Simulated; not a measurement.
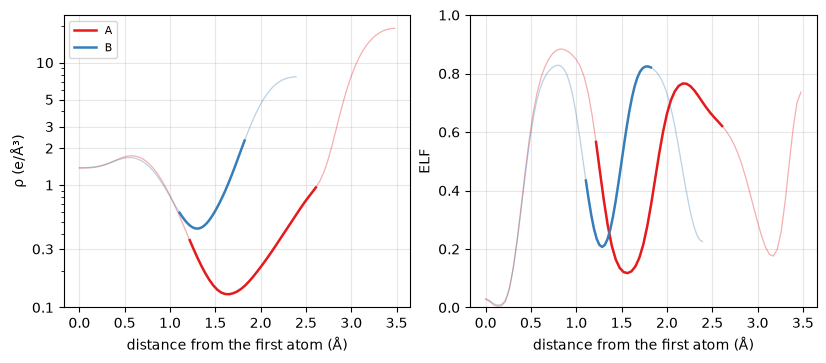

The picture shows: LaIO. Valence pseudo-density and electron localisation function along straight lines between neighbouring atoms. Thin, pale parts lie inside the atomic spheres.

Space group P4/nmm; started from the measured structure prototype, which need not be the ambient phase.

Level of theory: DFT, PBE with spin-orbit coupling, plane waves, PAW.

In a PAW calculation such maps are meaningful between the atoms, not at the nuclei.

### Which curve belongs to which contact (La–I and La–O)? The first atom named is at distance zero.

Curve A: La–I (3.48 Å): ρ is about 0.13 e/Å³ halfway; the ELF peaks at about 0.75 in the valence shell of I, 1.3 Å from its nucleus, and drops to about 0.10 between the two atoms; an ionic contact with no shared pair. Curve B: La–O (2.39 Å): ρ at the midpoint is about 0.49 e/Å³; the ELF is about 0.25 at the midpoint; a closed-shell, largely ionic contact.

Cost: the run behind this (6 atoms in its input) took 62 s of wall time on one NVIDIA H100 GPU, with 2 threads of AMD EPYC 7R13 (Zen 3). The host was shared, and the program was a development build.
